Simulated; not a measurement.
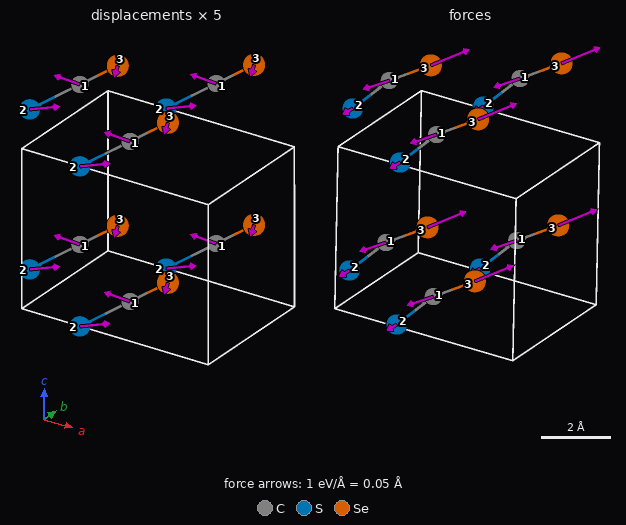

Left: a symmetric starting cell of CSeS (made from another compound by putting Se in place of O), with purple arrows for the displacements applied to it (without the part that the change of the cell carries along). Right: the displaced structure with the computed forces. Besides, the cell is strained by +2.1 % along [1 0 3], −3.2 % along b, −4.8 % roughly along a (volume −5.9 %). Style: ball-and-stick. Shown: the conventional cell (2 times the calculation's cell), repeated 1 × 1 × 2 with one cell outlined, slightly off an axis. Lengths and directions refer to the drawn axes.

Level of theory: DFT PBEsol, scalar-relativistic, plane waves, PAW. Settings: plane-wave cutoff 420 eV; k-point mesh 6 × 6 × 6; occupations gaussian; smearing width 0.02 eV; no spin polarisation.

Where do the forces point?

Answer. Atoms are displaced by up to 0.20 Å (root mean square over those that move 0.16 Å) relative to the cell: C1 0.18 Å along −a, S2 0.20 Å along [2 0 1], Se3 0.09 Å along [−1 0 −3]. No relaxation follows. The starting cell wasn't computed here and needn't be at equilibrium, so the pressure needn't be due to the change alone. The pressure is 25.5 GPa (not all of it need come from the change, since the unchanged cell can be under pressure at this level too). The principal stresses (compression positive) are 76.6 GPa roughly along [1 0 1], 0.2 GPa along [1 0 −2], −0.3 GPa along b. The largest force is 28 eV/Å, on Se3, along [3 0 2]. The forces have little in common with the displacements (cosine −0.06). Some distances before and after: C–S 1.763 → 1.450 Å, C–Se 1.332 → 1.391 Å. The space group stays Cm (No. 8).

The PBEsol single point behind this (3 atoms in its input) took 15 s on one thread (processor not recorded). Command: `dft run input.yaml --threads 1 --pin off --max-ram 1331MiB --backend cpu --events-out ev --progress --plain --runs-dir out`. The program was a development build.
